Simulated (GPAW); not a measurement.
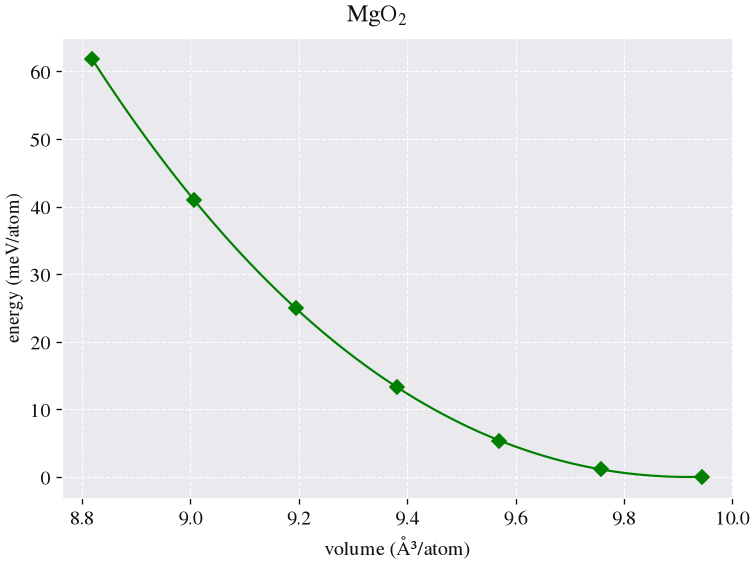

Plotted: energy against volume for MgO₂, space group Pa-3 (No. 205).

Starting cell:
```cif
data_structure
_symmetry_space_group_name_H-M 'P 1'
_symmetry_Int_Tables_number 1
_cell_length_a 4.8286
_cell_length_b 4.8286
_cell_length_c 4.8286
_cell_angle_alpha 90.000
_cell_angle_beta 90.000
_cell_angle_gamma 90.000
_cell_volume 112.58
loop_
_atom_site_label
_atom_site_type_symbol
_atom_site_fract_x
_atom_site_fract_y
_atom_site_fract_z
_atom_site_occupancy
Mg1 Mg 0.00000 0.00000 0.00000 1
Mg2 Mg 0.50000 0.00000 0.50000 1
Mg3 Mg 0.50000 0.50000 0.00000 1
Mg4 Mg 0.00000 0.50000 0.50000 1
O1 O 0.58942 0.91058 0.08942 1
O2 O 0.91058 0.08942 0.58942 1
O3 O 0.08942 0.58942 0.91058 1
O4 O 0.41058 0.41058 0.41058 1
O5 O 0.58942 0.58942 0.58942 1
O6 O 0.91058 0.41058 0.08942 1
O7 O 0.08942 0.91058 0.41058 1
O8 O 0.41058 0.08942 0.91058 1
```

Computed with GPAW 26.7.0: PAW DFT in plane waves, on a grid or in atomic orbitals, no spin polarisation; energies at scaled volumes of the given cell, shape and fractions fixed, counted from the fit's minimum, third-order Birch-Murnaghan fit. Level: BEEF-vdW.

k mesh 4×4×4; occupations Fermi–Dirac; smearing width 0.05 eV; potentials GPAW PAW data sets (gpaw data 1.2.1); wave cutoff 800 eV; program settings basis pw.

Give the fitted equation-of-state parameters.

A third-order Birch–Murnaghan fit gives V0 = 9.92 Å³/atom, B0 = 133 GPa and B′ = 4.2.

Caveats: coarse k mesh; the fit and the printed pressures may not fully agree, or the minimum may lie near the end of the range; the atomic fractions, and in a volume scan the shape, are frozen while scaling, which makes layered, chain and framework solids too stiff.

Timing: the BEEF-vdW equation of state behind this (12 atoms in its input) took 9 min of wall time on one thread of Intel Xeon Platinum 8488C (Sapphire Rapids). The host was shared, so the time is rough.
